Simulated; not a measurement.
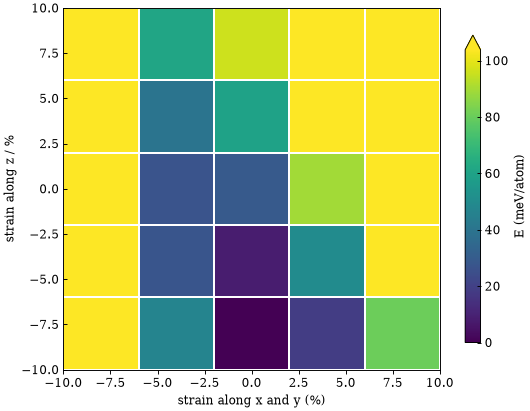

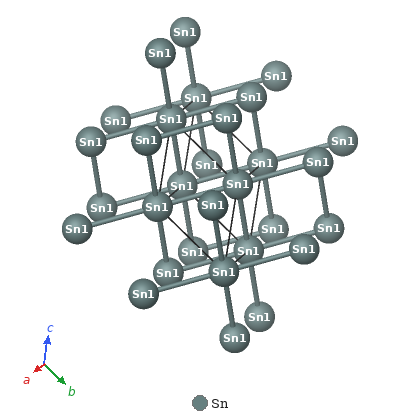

Energy landscape of Sn (I4/mmm, No. 139; 1 atom in the cell). The cell is strained homogeneously, by one strain along x and y and another along z, with fractional coordinates fixed (x along [1 0 0], z along [0 0 1] of the conventional cell). The first coordinate is: strain along x and y; the second: strain along z. The grid has 5 × 5 points. Energies: meV/atom, counted from the lowest grid point. The reference cell is the one listed in the database, not relaxed at this level. Theory: DFT r2SCAN, scalar-relativistic, plane waves, PAW. Settings: cutoff 500 eV, k-mesh 20×20×20, gaussian smearing 0.15 eV, no spin polarisation.

Drawn: one coloured cell a grid point, one colour for all values above the top of the scale. The second picture is the structure at the lowest point

Question: Where are the wells?

Answer: The lowest grid point is at strain along x and y = 0 %, strain along z = −8 %. It lies at the edge of the scanned range, so the true minimum may lie outside. The highest grid point, strain along x and y = 8 %, strain along z = 8 %, lies 304 meV/atom above the lowest.

Grid values (meV/atom):

```
strain along z ↓, strain along x and y →   −8  −4   0    4    8
                                       8  107  61  96  184  304
                                       4  104  40  60  134  245
                                       0  114  27  29   89  186
                                      −4  139  27   8   50  131
                                      −8  190  47   0   19   80
```
